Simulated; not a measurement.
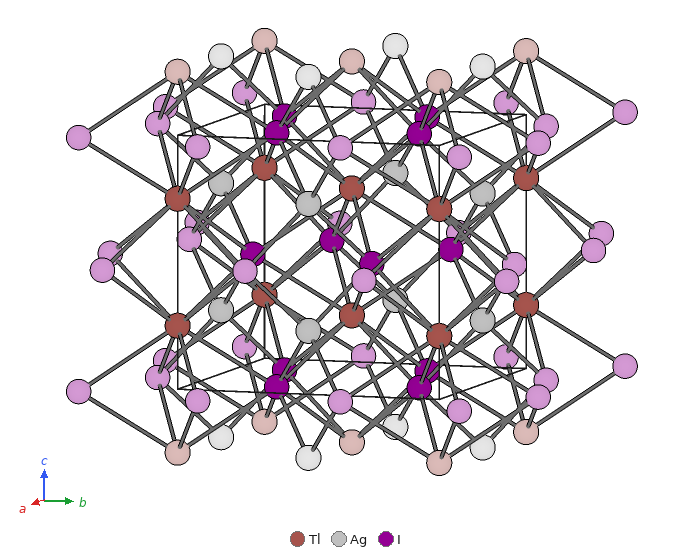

View slightly off an axis, drawn as a ball-and-stick model. The lines enclose the conventional unit cell; boundary atoms appear with their images. Bonds that leave the box are completed with the atoms at their other ends, in fainter colours.

TlAgI$_{2}$, space group I4/mcm (No. 140), a = 8.278 Å, b = 8.278 Å, c = 7.681 Å, α = 90.00°, β = 90.00°, γ = 90.00°. Origin of the cell: a structure as deposited in the Crystallography Open Database. Earlier steps of the study may have refined or changed the cell and positions. It was run through an electronic-structure code as a DFT input.

This one geometry was computed with an electronic-structure code (DFT, plane waves, PAW) at five levels of theory: PBE, HSE06, PBE with spin-orbit coupling, r2SCAN and PBE0.

How does the band gap change with the level of theory?

Answer. PBE with spin-orbit coupling: a gap of 1.15 eV, direct; PBE: a gap of 1.43 eV, direct; r2SCAN: a gap of 1.81 eV, direct; HSE06: a gap of 2.03 eV, direct; PBE0: a gap of 2.65 eV, direct.

Collect the results in a table.

Answer.
| level | cutoff (eV) | k-mesh of the run's cell | gap (eV) | pressure (GPa) |
| --- | --- | --- | --- | --- |
| PBE | 420 | 4×4×4 | 1.43 | 1.6 |
| HSE06 | 420 | 4×4×4 | 2.03 | 1.4 |
| PBE with spin-orbit coupling | 420 | 4×4×4 | 1.15 | 1.5 |
| r2SCAN | 500 | 4×4×4 | 1.81 | 1.1 |
| PBE0 | 420 | 4×4×4 | 2.65 | 1.3 |

Gaps are taken on the k-mesh or band path of each run.

Run times: 5 timed runs behind this (inputs of 8 atoms) took 16 s to 2.5 min of wall time each (median 18 s), on 2 threads of AMD EPYC 7R13 (Zen 3), plus one NVIDIA H100 GPU for 3 of the runs. Of these: r2SCAN single point, 16 s on 2 threads; PBE0 single point, 2.5 min on one NVIDIA H100 GPU, with 2 threads. Each time covers all that its run computed. The hosts were shared with other jobs. The program was a development build.
